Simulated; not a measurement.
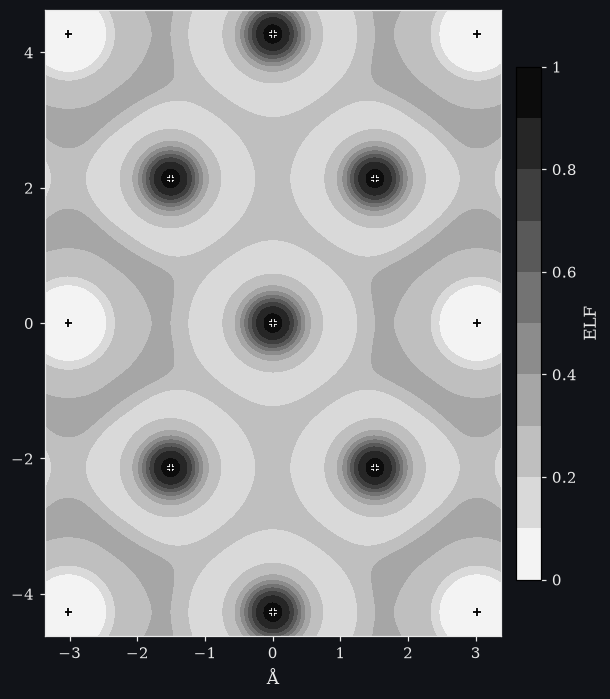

The ELF on a plane through atoms (crosses mark nuclei in the plane).

Level of theory: Kohn-Sham DFT of a periodic cell, PBE, built-in PAW.

Candidates:
A. FeAgO2, a = 2.98 Å, b = 2.98 Å, c = 18.21 Å, α = 90.00°, β = 90.00°, γ = 120.00°. Space group R-3m; not relaxed (largest force 1.7 eV/Å); computed pressure about −4 GPa in this cell; spin-polarised.
B. Cu3Sn, a = 6.04 Å, b = 6.04 Å, c = 6.04 Å, α = 90.00°, β = 90.00°, γ = 90.00°. Space group Fm-3m; a structure from a database of computed crystals, not necessarily the ambient phase; computed pressure about 8 GPa in this cell.
C. MoH, a = 2.91 Å, b = 2.91 Å, c = 5.11 Å, α = 90.00°, β = 90.00°, γ = 120.00°. Space group P6₃/mmc; a structure from a database of computed crystals, not necessarily the ambient phase.

**Which system is this?**

Candidate B: Cu3Sn on the (101) plane of the conventional cell, which holds Sn and Cu. Cu–Sn (2.62 Å): the ELF is about 0.35 at the midpoint. Cu–Cu (2.62 Å): the ELF is about 0.25 at the midpoint: no localised pair shows between them.

Run times: 3 timed runs behind this (PBE single point; inputs of 4 atoms) needed 0.83 to 63 s of wall time each, on 1 to 2 threads of various AMD EPYC and Intel Xeon processors. The hosts were shared, so the times are rough. The program was a development build.
